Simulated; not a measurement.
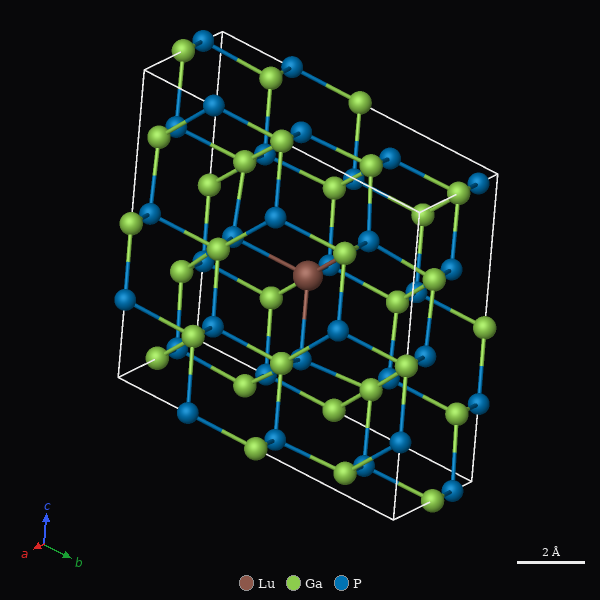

Ball-and-stick representation of a periodic structure, projected slightly off an axis. One supercell is outlined, and atoms on its boundary appear in each equivalent place. The host is GaP, in a cell of 32 sites, and the cell is neutral.

### Name the defect and give its surroundings.

Lutetium on a gallium site (a substitutional impurity). It is bonded to four P in a tetrahedral arrangement at about 2.6 Å.

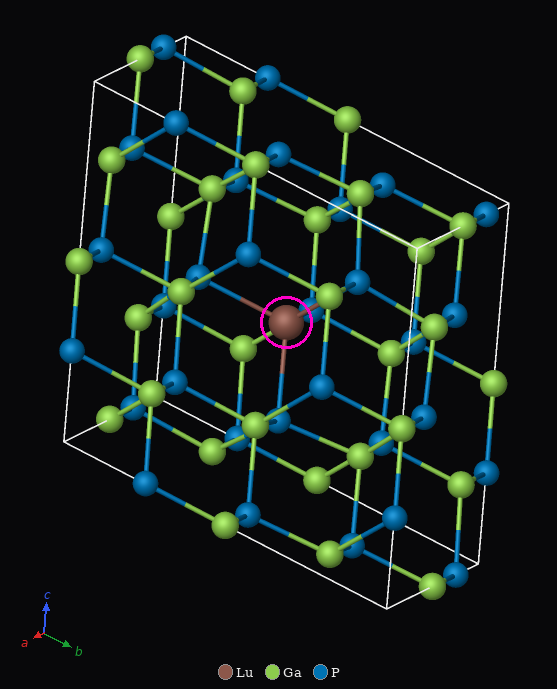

The same cell with a ring at the defect's site.

The atoms were relaxed in the host's cell with DFT PBE, scalar-relativistic, plane waves, PAW.

Timing: the PBE relaxation behind this (32 atoms in its input) took 19 s of wall time on 8 threads of Arm Neoverse V2, with a peak memory of 1.6 GiB. The machine was shared, so the time is rough. The program was a development build.
